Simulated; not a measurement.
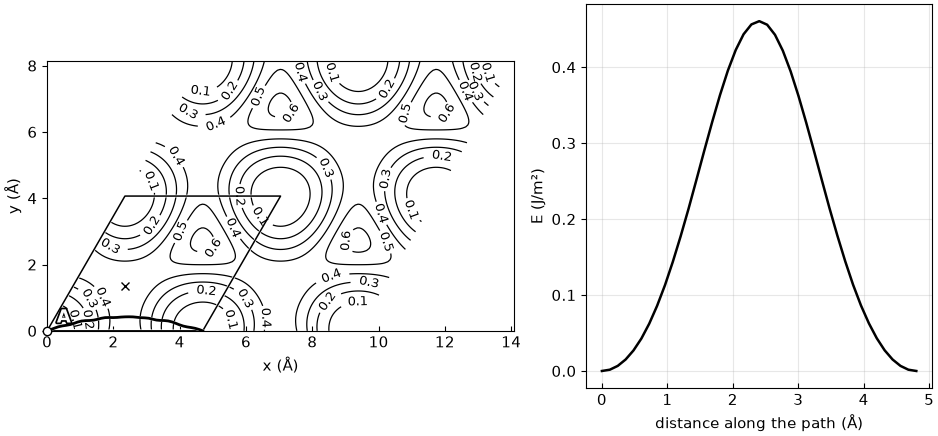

CdHgTe₂ (R3m, No. 160; 8 atoms in the cell). Gamma surface: rigid slide across a plane, one fault a cell; the plane is (0 0 −1) of the conventional cell, and the faces at the cut hold Hg and Te. Places are given modulo a cell vector. The map is drawn in real space over the plane of the slide. Nothing is relaxed (rigid halves, spacing across the cut fixed). The grid has 9 × 9 points; 18 points were computed and 62 follow by symmetry. At 1 point there is no value. Energies: J/m², counted from the lowest grid point. The lowest point has no gap; 6 points of the grid have one on the k-mesh. These are results of DFT PBE, scalar-relativistic, plane waves, PAW, not measurements. Settings: cutoff 420 eV, k-mesh 10×10×3 in the order of the run's cell vectors, gaussian smearing 0.15 eV, no spin polarisation.

The picture shows contour lines labelled in J/m², crosses at grid points without a value, a line along the lowest path, the outline of one cell of the 2 × 2 shown, the energy along the path at the right, the start A. Between grid points the surface is interpolated.

Question: Describe the path and its barrier.

Answer: The easiest path leads from the well at (0/9, 0/9) of the cell vectors to its copy one period on. Its highest point lies about 0.46 J/m² above the bottom of the first well on the interpolated surface, at (4/9, 1/9) of the cell vectors. The start is the relaxed structure and all else is held, so a fully relaxed path at this level can only be lower.

PAW datasets: the set soft_1.

Time and hardware: the run behind this (8 atoms in its input) took 28 min (wall time) on 4 threads of AMD EPYC 7R43 (Zen 3). The command was `dft run input.yaml --threads 4 --pin off --max-ram 8192MiB --backend cpu --events-out ev --progress --plain --runs-dir out`. The host was shared, and the program was a development build.
